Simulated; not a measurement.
Structure data:

```yaml
crystal:
  lattice:
    - [3.05694, 0.00000, 0.00000]
    - [-1.52847, 2.64738, 0.00000]
    - [0.00000, 0.00000, 17.80941]
  atoms:
    - { symbol: K, position: [0.00000, 0.00000, 0.00000] }
    - { symbol: Cr, position: [0.66667, 0.33333, 0.83333] }
    - { symbol: O, position: [0.33333, 0.66667, 0.89002] }
    - { symbol: O, position: [0.00000, 0.00000, 0.77665] }
    - { symbol: K, position: [0.66667, 0.33333, 0.33333] }
    - { symbol: Cr, position: [0.33333, 0.66667, 0.16667] }
    - { symbol: O, position: [0.00000, 0.00000, 0.22335] }
    - { symbol: O, position: [0.66667, 0.33333, 0.10998] }
    - { symbol: K, position: [0.33333, 0.66667, 0.66667] }
    - { symbol: Cr, position: [0.00000, 0.00000, 0.50000] }
    - { symbol: O, position: [0.66667, 0.33333, 0.55669] }
    - { symbol: O, position: [0.33333, 0.66667, 0.44331] }
```

Q: Say what kind of structure these coordinates give.

A: The formula is KCrO2. Space group R-3m (No. 166), lattice rhombohedral (trigonal R). It has 12 atoms to the cell (3 K, 3 Cr, 6 O). The polyhedra are CrO6 octahedra; they share edges. Every K atom has six O at 2.64 Å as neighbours. The coordination shell of Cr holds six O in a distorted octahedral arrangement at 2.03 Å. Each O atom is coordinated by three K and three Cr in a distorted octahedral arrangement (2.64 Å to K, 2.03 Å to Cr). Some metal-metal contacts may not be counted. With all bonds counted the structure is a three-dimensional framework. Leaving out the bonds to K, what remains is CrO2 layers parallel to (001).

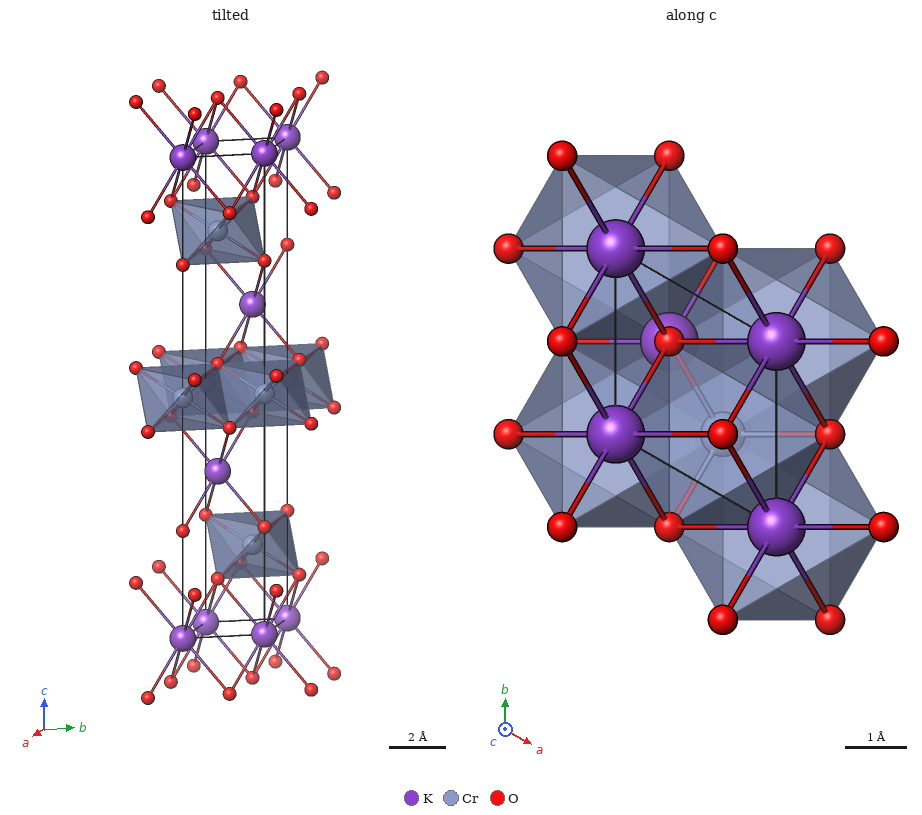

An orthographic polyhedral view of the structure, slightly off an axis and along the c axis. The frame is the conventional unit cell; atoms at its boundary are shown with their periodic copies. A few atoms beyond the faces are included.

The structure comes from a structure as deposited in the Crystallography Open Database. Relaxation method: DFT r2SCAN, scalar-relativistic, plane waves, PAW.

Cost: the r2SCAN cell relaxation behind this (4 atoms in its input) needed 6.5 min on one thread of Arm Neoverse V1. The command was `dft run input.yaml --threads 1 --pin off --max-ram 2560MiB --backend cpu --events-out ev --progress --plain --runs-dir out`. The host was shared, and the program was a development build.
